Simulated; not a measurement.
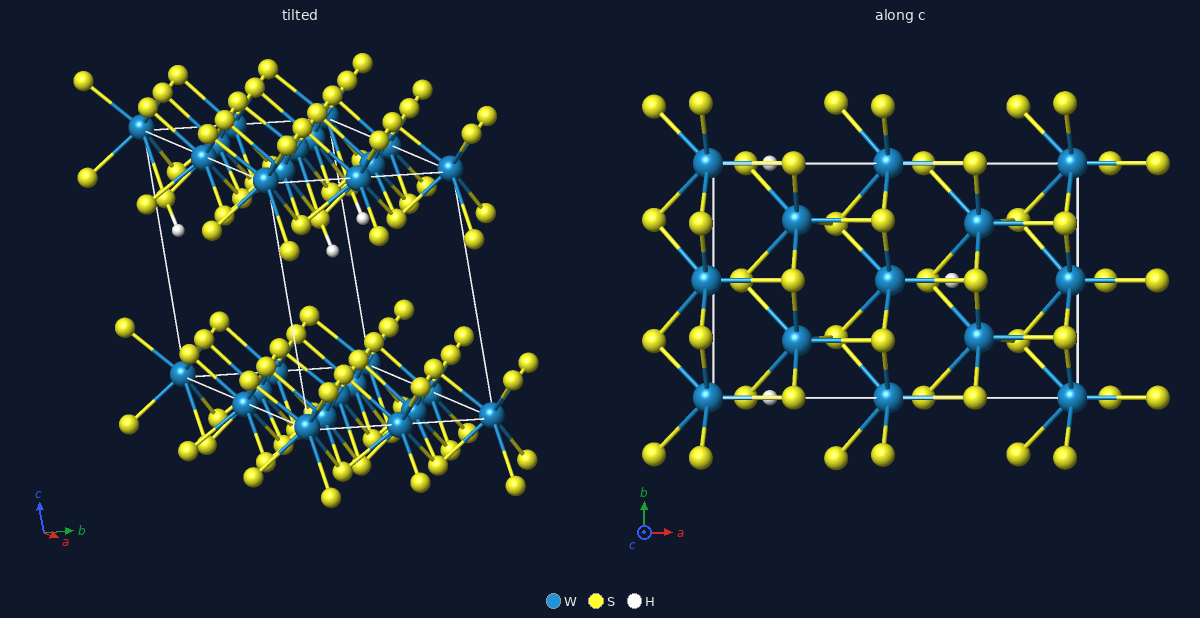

Drawn in the ball-and-stick manner and seen slightly off an axis and along the c axis. The conventional unit cell is drawn as a box. Some neighbours outside the box are added.

Notes on the structure:

- The formula is HW₄S₈.
- The symmetry is that of Cm (No. 8), on a base-centred monoclinic lattice.
- Atoms per cell: 26 (2 H, 8 W, 16 S).
- The coordination shell of W holds six S in a distorted trigonal prismatic arrangement. Each H has one S. Some metal-metal contacts may not be counted.
- The numbers of neighbours within bonding distance are S 3 to 4 (mean 3.1). Some metal-metal contacts may not be counted.
- The contacts within bonding distance build HW4S8 layers parallel to (001).

The structure comes from a structure listed in the Materials Project, repeated into a supercell with a point defect put in. Later steps of the study changed the cell or its atoms. The atoms were relaxed in a fixed cell with DFT PBE, scalar-relativistic, plane waves, PAW.

Timing: a run of the PBE relaxation behind this (13 atoms in its input) needed 1.8 min (wall time) on 4 threads of Intel Xeon Platinum 8175M (Skylake/Cascade Lake), with a peak memory of 0.88 GiB. The host was shared, and the program was a development build.
